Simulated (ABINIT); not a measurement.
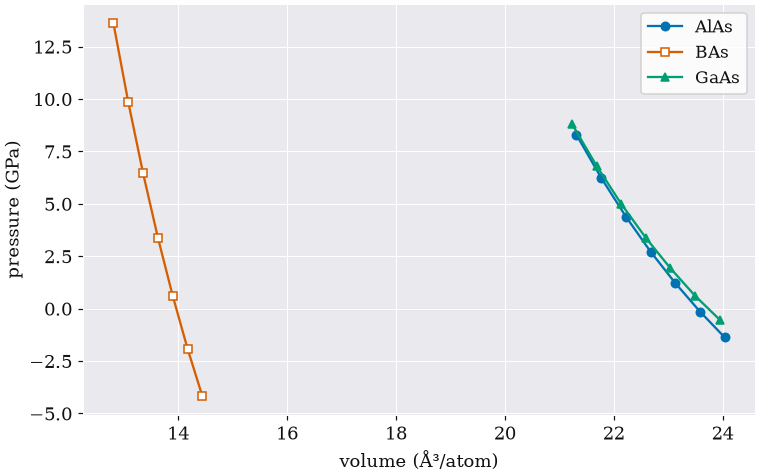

The picture above shows the pressure against volume, with one curve for each compound, for AlAs, BAs and GaAs (all in space group F-43m (No. 216)).

How it was computed, with ABINIT 10.8.3: plane-wave DFT, no spin polarisation; energies at scaled volumes of the given cell, shape and fractions fixed, counted from the fit's minimum, third-order Birch-Murnaghan fit. Level: PBE.

| setting | value |
| --- | --- |
| occupations | Fermi–Dirac |
| smearing width | 0.05 eV |
| potentials | JTH PAW PBE v2.0 sp |

Settings that differ: AlAs: wave cutoff 544 eV, k mesh 8×8×8; BAs: wave cutoff 408 eV, k mesh 10×10×10; GaAs: wave cutoff 463 eV, k mesh 8×8×8.

The numbers behind the figure:

AlAs:
| volume (Å³/atom) | pressure (GPa) |
| --- | --- |
| 21.31 | 8.29 |
| 21.77 | 6.24 |
| 22.22 | 4.39 |
| 22.67 | 2.72 |
| 23.13 | 1.22 |
| 23.58 | −0.14 |
| 24.04 | −1.37 |

BAs:
| volume (Å³/atom) | pressure (GPa) |
| --- | --- |
| 12.81 | 13.63 |
| 13.08 | 9.87 |
| 13.35 | 6.47 |
| 13.63 | 3.39 |
| 13.90 | 0.61 |
| 14.17 | −1.91 |
| 14.44 | −4.18 |

GaAs:
| volume (Å³/atom) | pressure (GPa) |
| --- | --- |
| 21.23 | 8.80 |
| 21.69 | 6.80 |
| 22.14 | 4.99 |
| 22.59 | 3.37 |
| 23.04 | 1.92 |
| 23.49 | 0.61 |
| 23.95 | −0.53 |

Note: pressures at fixed basis lie under the slope of the energies.

Timing: 3 timed runs behind this (PBE equation of state; inputs of 2 atoms) needed 40 to 65 s of wall time each, on one thread of various Arm Neoverse and Intel Xeon processors. Launch command: `abinit run.abi > log 2>&1`. The hosts were shared, so the times are rough.
